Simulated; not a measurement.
```
CELL_PARAMETERS angstrom
8.06015 0.00000 0.00000
-4.03007 6.98029 0.00000
0.00000 0.00000 25.54598
ATOMIC_POSITIONS crystal
Ge 0.66667 0.33333 0.37305
Ge 0.66667 0.83333 0.37305
Ge 0.16667 0.33333 0.37305
Ge 0.16667 0.83333 0.37305
Ge 0.50000 0.50000 0.40525
Ge 0.50000 0.00000 0.40525
Ge 0.00000 0.50000 0.40525
Ge 0.00000 0.00000 0.40525
Ge 0.00000 0.50000 0.50113
Ge 0.00252 0.00126 0.50142
Ge 0.49874 0.49748 0.50142
Ge 0.49874 0.00126 0.50142
Ge 0.83291 0.66710 0.53172
Ge 0.83290 0.16580 0.53172
Ge 0.33420 0.66709 0.53172
Ge 0.33333 0.16667 0.53606
H 0.66722 0.33361 0.31217
H 0.66667 0.83333 0.31194
H 0.16639 0.33362 0.31217
H 0.16638 0.83278 0.31217
H 0.83342 0.66663 0.59258
H 0.83337 0.16680 0.59258
H 0.33320 0.66658 0.59258
H 0.33333 0.16667 0.64888
C 0.33333 0.16667 0.69186
H 0.43008 0.11797 0.70607
H 0.38203 0.31211 0.70607
H 0.18789 0.06992 0.70607
```

Spin-polarised.

All numbers below come from DFT PBE+D3(BJ), scalar-relativistic, plane waves, PAW.

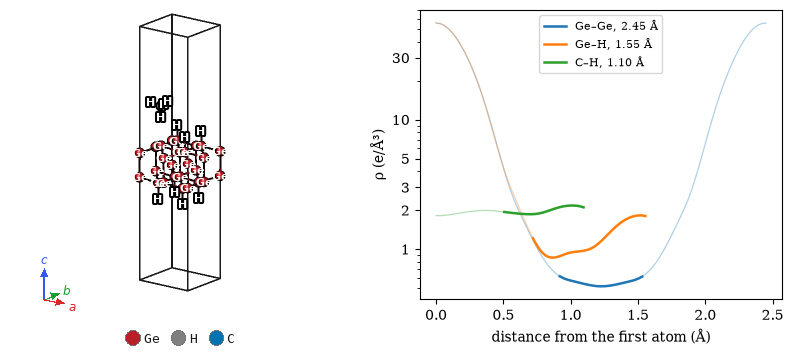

Ge16H11C (slab). Valence pseudo-density along straight lines between neighbouring atoms. Thin, pale parts lie inside the atomic spheres. The structure is drawn too.

Core electrons are frozen (PAW), and the valence fields are smoothed inside the atomic spheres.

What can be read from the curves?

Ge–Ge (2.45 Å): the density is about 0.52 e/Å³ at the midpoint.
Ge–H (1.55 Å): ρ is about 0.97 e/Å³ halfway.
C–H (1.10 Å): ρ is about 1.9 e/Å³ halfway.

The PBE+D3(BJ) single point behind this (28 atoms in its input) took 34 s (wall time) on 8 threads of Arm Neoverse V2, with a peak memory of 5 GiB. Command: `dft run input.yaml --threads 8 --pin off --max-ram 20480MiB --backend cpu --events-out ev --progress --plain --runs-dir out`. The host was shared, so the time is rough. The program was a development build.
